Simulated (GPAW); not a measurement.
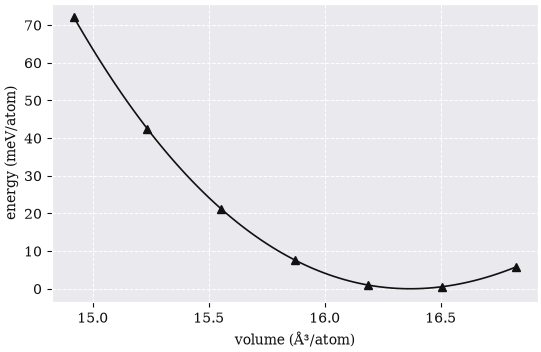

The picture above shows the energy against volume for SiO₂, space group P6_322 (No. 182).

The given structure:
```
CELL_PARAMETERS angstrom
5.06907 0.00000 0.00000
-2.53454 4.38995 0.00000
0.00000 0.00000 8.55849
ATOMIC_POSITIONS crystal
Si 0.33333 0.66667 0.43713
Si 0.33333 0.66667 0.06287
Si 0.66667 0.33333 0.56287
Si 0.66667 0.33333 0.93713
O 0.42126 0.00000 0.00000
O 0.33333 0.66667 0.25000
O 0.66667 0.33333 0.75000
O 0.00000 0.57874 0.50000
O 0.57874 0.57874 0.00000
O 0.57874 0.00000 0.50000
O 0.42126 0.42126 0.50000
O 0.00000 0.42126 0.00000
```

How it was computed, with GPAW 26.7.0: PAW DFT in plane waves, on a grid or in atomic orbitals, no spin polarisation; energies at scaled volumes of the given cell, shape and fractions fixed, counted from the fit's minimum, third-order Birch-Murnaghan fit. Level: PBEsol.

- k mesh: 4×4×2
- occupations: Fermi–Dirac
- smearing width: 0.05 eV
- potentials: PAW data sets made by gpaw setup for the functional
- wave cutoff: 800 eV
- program settings: basis pw

From this curve and the settings, what does the calculation give for the pressure at the same points?

The pressure falls from 17.12 GPa at volume 14.92 Å³/atom to −4.08 GPa at 16.82 Å³/atom, and changes sign near 16.36 Å³/atom.

```
volume (Å³/atom)  pressure (GPa)
           14.92           17.12
           15.24           12.65
           15.55            8.61
           15.87            4.95
           16.19            1.64
           16.51           -1.36
           16.82           -4.08
```

Limits of the calculation: the atomic fractions, and in a volume scan the shape, are frozen while scaling, which makes layered, chain and framework solids too stiff.

Timing: the PBEsol equation of state behind this (12 atoms in its input) needed 12 min of wall time on one thread of Intel Xeon Platinum 8259CL (Skylake/Cascade Lake). The host was shared with other jobs, which can slow a run.
